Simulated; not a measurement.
Consider Te2Pt.

```yaml
crystal:
  lattice:
    - [4.01993, 0.00000, 0.00000]
    - [-2.00996, 3.48136, 0.00000]
    - [0.00000, 0.00000, 5.09032]
  atoms:
    - { symbol: Te, position: [0.33333, 0.66667, 0.26334] }
    - { symbol: Te, position: [0.66667, 0.33333, 0.73666] }
    - { symbol: Pt, position: [0.00000, 0.00000, 0.00000] }
```

Space group P-3m1.

All numbers below come from DFT LDA, scalar-relativistic, plane waves, PAW.

> What will maps of the valence pseudo-density and electron localisation function show?

Te–Pt (2.68 Å): ρ is about 0.49 e/Å³ halfway; the ELF is about 0.50 at the midpoint.

> Does the calculation give a band gap?

It has no gap at the Fermi level in this calculation; for some compounds with open d or f shells that is a failure of the functional, or of the magnetic order tried, and not a property.

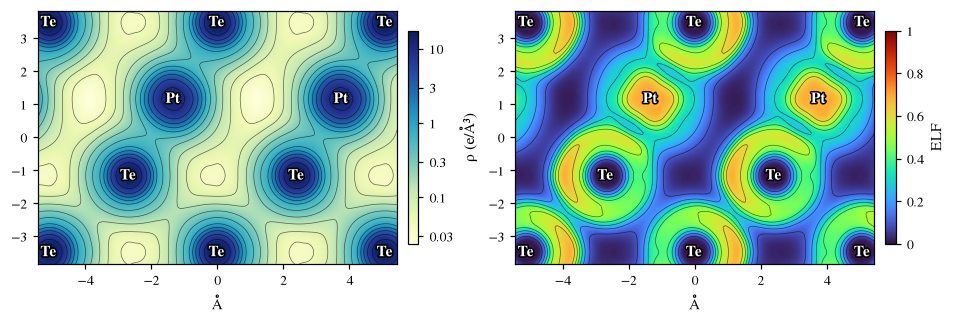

Computed valence pseudo-density and electron localisation function on the (110) plane of the conventional cell, in this order. 

Timing: a run of the LDA cell relaxation behind this (3 atoms in its input) needed 57 s (wall time) on 2 threads of Arm Neoverse V1, with a peak memory of 0.51 GiB. The host was shared, so the time is rough. The program was a development build.
